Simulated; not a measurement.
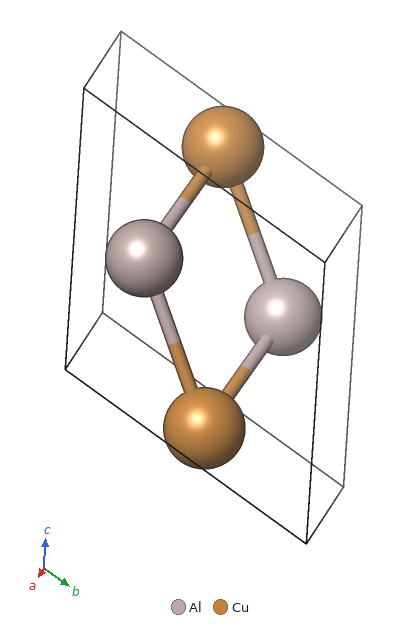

View from a general direction, drawn as a ball-and-stick model. The edges of the simulation cell are marked.

The program read this input:
```yaml
crystal:
  lattice:
    - [-2.0273575168, 2.0273575168, 2.8669875134]
    - [2.0273575168, -2.0273575168, 2.8669875134]
    - [2.0273575168, 2.0273575168, -2.8669875134]
  atoms:
    - { symbol: Al, position: [0.75, 0.25, 0.5] }
    - { symbol: Al, position: [0.25, 0.75, 0.5] }
    - { symbol: Cu, position: [0.5, 0.5, 0.0] }
basis:
  ecutwfc: 500
kpoints:
  mp_grid: { grid: [16, 16, 16] }
hamiltonian:
  xc: r2scan
scf:
  occupations: { method: gaussian, width: 0.15 }
output:
  forces: true
  stress: true
  eigenvalues: true
  write_density: true
  write_potential: true
  elf: true
  volumetric_format: npy
```
Run as:
```sh
dft run input.yaml --threads 2 --pin off --max-ram 5120MiB --backend cpu --events-out ev --progress --plain --runs-dir out
```

Electronic-structure method: unnamed code, DFT r2SCAN, scalar-relativistic, plane waves, PAW. Parameters: E_cut = 500 eV, k-mesh 16×16×16, Gaussian smearing of 0.15 eV, no spin polarisation.

Classify it as metallic or gapped, with the value.

Answer. No gap: in this calculation bands cross the Fermi level.

Give the pressure and its sign.

Answer. The computed pressure is 0.0 GPa, close to zero.

The initial geometry was a structure listed in the Materials Project. Earlier steps of the study, as a rule a relaxation of our own, may have changed the cell and positions, so they can lie some per cent off the listed ones. An electronic-structure calculation with the program was run on it.
